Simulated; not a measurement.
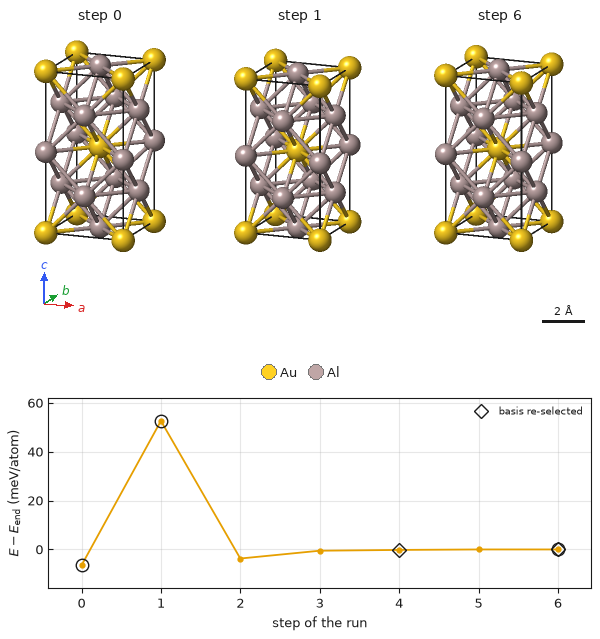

Frames of a relaxation of a crystal of Al3Au (set up in I4/mmm), marked on the history of the run. A ball-and-stick model of the conventional cell (2 times the calculation's cell), seen slightly off an axis. Lengths and directions refer to the drawn axes.

The run lets cell and atoms move.

Theory: Kohn-Sham DFT of a periodic cell, PBEsol, built-in PAW.

Input
```yaml
crystal:
  lattice:
    - [-2.025333, 2.025333, 4.0566]
    - [2.025333, -2.025333, 4.0566]
    - [2.025333, 2.025333, -4.0566]
  atoms:
    - { symbol: Au, position: [0.0, 0.0, 0.0] }
    - { symbol: Al, position: [0.5, 0.5, 0.0] }
    - { symbol: Al, position: [0.25, 0.75, 0.5] }
    - { symbol: Al, position: [0.75, 0.25, 0.5] }
hamiltonian:
  xc: pbesol
  pseudopotentials: { kind: paw }
kpoints:
  mp_grid: { grid: [9, 9, 9] }
scf:
  occupations: { method: fermi_dirac, width: 0.05 }
output:
  forces: true
  stress: true
  eigenvalues: true
relax:
  f_tol: 0.01
  max_steps: 40
  cell: { stress_tol: 0.05, p_target: 5.0 }
```

Run as
```bash
dft run input.yaml --threads 2 --pin off --max-ram 5632MiB --backend cpu --events-out ev --progress --plain --runs-dir out
```

> Describe the path.

The energy rises by 6.5 meV per atom in 4 accepted moves (6 points after the start). With the target pressure of 5 GPa, the enthalpy E + pV changes by −28.9 meV per atom. All forces vanish by symmetry, so only the cell relaxes. Pressure: −2.62 GPa at the start and 5.00 GPa at the end. The SCF was repeated twice at an unchanged geometry on a basis and grid sized afresh for the cell, which shifted the energy by 0.3 meV per atom at most. The atoms keep their places relative to the cell (all moves are under 0.005 Å). Cell: a = b 4.051 → 3.962 Å (−2.2 %), c 8.113 → 7.904 Å (−2.6 %). Volume −6.8 %. Among the contacts that change: Al–Al 2.866 → 2.798 Å, Al–Au 2.866 → 2.798 Å. The space group stays I4/mmm (No. 139). Cost: 22 s on 2 threads of Arm Neoverse V1, on a shared host, peak memory 0.4 GiB. Energy changes below include the shifts from bases selected anew. From step 0 to 1: volume −12.4 %, energy +59.2 meV per atom. From step 1 to 6: volume +6.3 %, energy −52.6 meV per atom.

```tsv
step	E − E(0), meV/atom	pressure, GPa	volume, Å³/atom	note
0	0.00	-2.62	16.640	
1	59.16	13.97	14.584	
2	2.80	4.06	15.628	
3	5.99	4.98	15.513	
4	6.31	4.95	15.513	same geometry, new basis
5	6.51	5.00	15.506	
6	6.51	5.00	15.506	same geometry, new basis
```
